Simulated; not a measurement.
System: AlNi.

```xyz
8
Lattice="0.0000 4.0443 2.8700 0.0000 -4.0443 2.8700 4.0448 0.0000 -2.8700" Properties=species:S:1:pos:R:3 pbc="T T T"
Al    0.0000    0.0000    0.0000
Al    0.0000    0.0000    2.8700
Al    2.0224    2.0222    0.0000
Al    2.0224   -2.0222    0.0000
Ni    2.0224    0.0000    1.4350
Ni    2.0224    0.0000   -1.4350
Ni    0.0000   -2.0222    1.4350
Ni    0.0000    2.0222    1.4350
```

Space group P4/mmm; a structure from a database of computed crystals, not necessarily the ambient phase; computed without spin polarisation.

Theory: DFT r2SCAN, scalar-relativistic, plane waves, PAW.

Q: What will maps of the valence pseudo-density and electron localisation function show?

A: Al–Ni (2.48 Å): ρ at the midpoint is about 0.3 e/Å³; the ELF is about 0.40 at the midpoint.

Q: Metal or insulator at this level of theory?

A: It has no gap at the Fermi level at this level of theory.

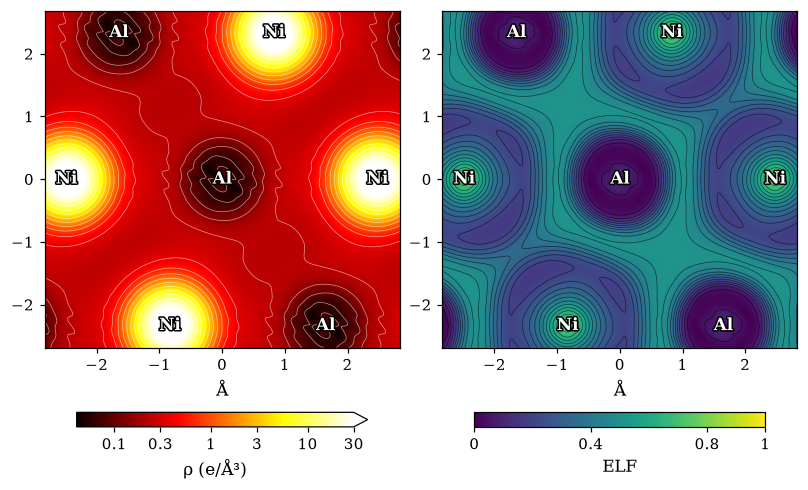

Computed valence pseudo-density and electron localisation function on the (101̄) plane of the calculation cell, in this order. 

The density is the valence pseudo-density of a PAW calculation; it isn't the true density close to the nuclei.

Run time: the r2SCAN single point behind this (8 atoms in its input) needed 35 s of wall time on 2 threads of Intel Xeon at 2.7 GHz, with a peak memory of 0.92 GiB. The command was `dft run input.yaml --threads 2 --pin off --max-ram 5120MiB --backend cpu --events-out ev --progress --plain --runs-dir out`. The host was shared, and the program was a development build.
